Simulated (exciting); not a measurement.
Input of the run:

```xml
<input>
  <title>MnSe</title>
  <structure speciespath="./" tshift="false">
    <crystal scale="1">
      <basevect>0.000000000000 5.167062361839 5.167062361839</basevect>
      <basevect>5.167062361839 0.000000000000 5.167062361839</basevect>
      <basevect>5.167062361839 5.167062361839 0.000000000000</basevect>
    </crystal>
    <species speciesfile="Se.xml" rmt="2">
      <atom coord="0.500000000000 0.500000000000 0.500000000000" bfcmt="0 0 0"/>
    </species>
    <species speciesfile="Mn.xml" rmt="2">
      <atom coord="0.000000000000 0.000000000000 0.000000000000" bfcmt="0 0 -8"/>
    </species>
  </structure>
  <groundstate do="fromscratch" ngridk="8 8 8" rgkmax="9" gmaxvr="14" lmaxapw="10" lmaxmat="10" lmaxvr="8" xctype="GGA_PBE" stype="Fermi Dirac" swidth="0.00183747" nempty="24" ValenceRelativity="iora*" epsengy="1e-05" epspot="1e-05" maxscl="90" outputlevel="high">
    <spin reducebf="0.5"/>
  </groundstate>
  <properties>
    <bandstructure>
      <plot1d>
        <path steps="80">
          <point coord="0 0 0" label="G"/>
          <point coord="0.5 0 0.5" label="X"/>
          <point coord="0.5 0.25 0.75" label="W"/>
          <point coord="0.375 0.375 0.75" label="K"/>
          <point coord="0 0 0" label="G"/>
          <point coord="0.5 0.5 0.5" label="L"/>
          <point coord="0.625 0.25 0.625" label="U"/>
          <point coord="0.5 0.25 0.75" label="W"/>
          <point coord="0.5 0.5 0.5" label="L"/>
          <point coord="0.375 0.375 0.75" label="K" breakafter="true"/>
          <point coord="0.625 0.25 0.625" label="U"/>
          <point coord="0.5 0 0.5" label="X"/>
        </path>
      </plot1d>
    </bandstructure>
    <dos nwdos="300" winddos="-0.6 0.5" inttype="tetra" ngrdos="100" nsmdos="1"/>
    <chargedensityplot>
      <plot3d>
        <box grid="20 20 20">
          <origin coord="0 0 0"/>
          <point coord="1 0 0"/>
          <point coord="0 1 0"/>
          <point coord="0 0 1"/>
        </box>
      </plot3d>
    </chargedensityplot>
    <elfplot>
      <plot3d>
        <box grid="20 20 20">
          <origin coord="0 0 0"/>
          <point coord="1 0 0"/>
          <point coord="0 1 0"/>
          <point coord="0 0 1"/>
        </box>
      </plot3d>
    </elfplot>
    <exccplot>
      <plot3d>
        <box grid="20 20 20">
          <origin coord="0 0 0"/>
          <point coord="1 0 0"/>
          <point coord="0 1 0"/>
          <point coord="0 0 1"/>
        </box>
      </plot3d>
    </exccplot>
  </properties>
</input>
```

System: rocksalt MnSe, space group Fm-3m (No. 225), 2 atoms in the primitive cell.

Level of theory: PBE, all-electron LAPW+lo, shipped species files, valence relativity iora*, collinear spin, ferromagnetic start, no spin-orbit coupling, 8×8×8 k mesh, Fermi-Dirac smearing of 0.05 eV; code exciting sodium.

What does the calculation give for the electronic structure? The path is Γ–X–W–K–Γ–L–U–W–L–K|U–X.

A metal: 2 spin-up and 1 spin-down bands cross the Fermi level along this path. Bands cross the Fermi level on Γ–X, X–W, K–Γ, Γ–L, L–U, W–L, L–K and U–X, and not on W–K and U–W. The density of states at the Fermi level is about 0.93 per eV and cell (mean within 0.25 eV), or 0.47 per atom. At the Fermi level spin up gives about 0.44 and spin down about 0.49 states per eV, a polarisation (up − down)/(up + down) of about −0.1.

The run ends ferromagnetic, with 4.70 μB a cell. Spin-orbit coupling is left out, which matters for Se. The magnetic state is the one that this start led to; another may lie lower. Semilocal functionals can close the gap of such a compound with an open d shell, so a metal here doesn't prove that the real material is one. The cell is a database's computed one. Bands are joined in order of energy, so crossings between the computed points show as kinks or gaps.

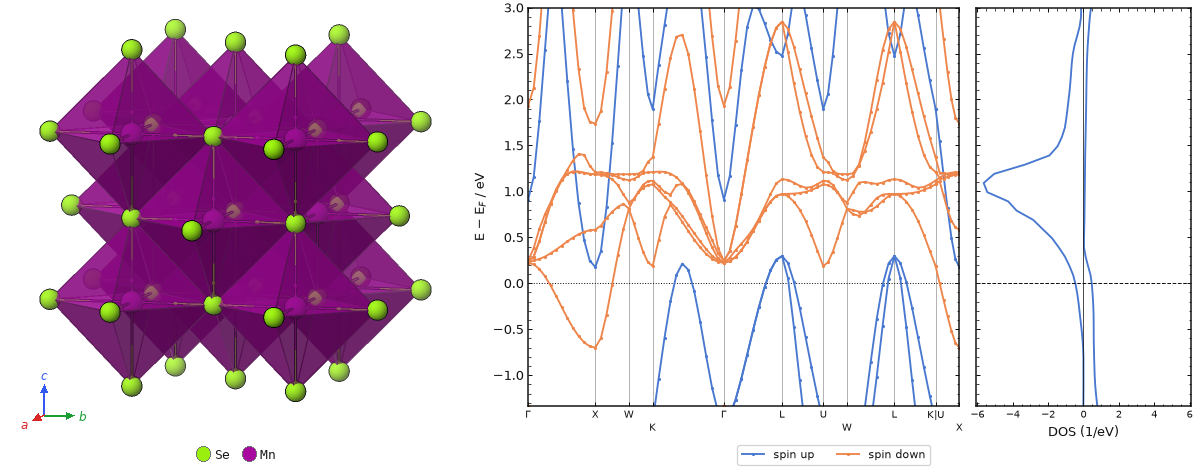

Band structure and density of states, beside the structure. Energies are counted from the Fermi level. Spin-down states are drawn negative.

Time and hardware: the PBE band structure behind this (2 atoms in its input) took 4.5 min of wall time on one thread of Intel Xeon Platinum 8375C (Ice Lake). Command: `OMP_NUM_THREADS=1 exciting_smp`. The host was shared, so the time is rough.
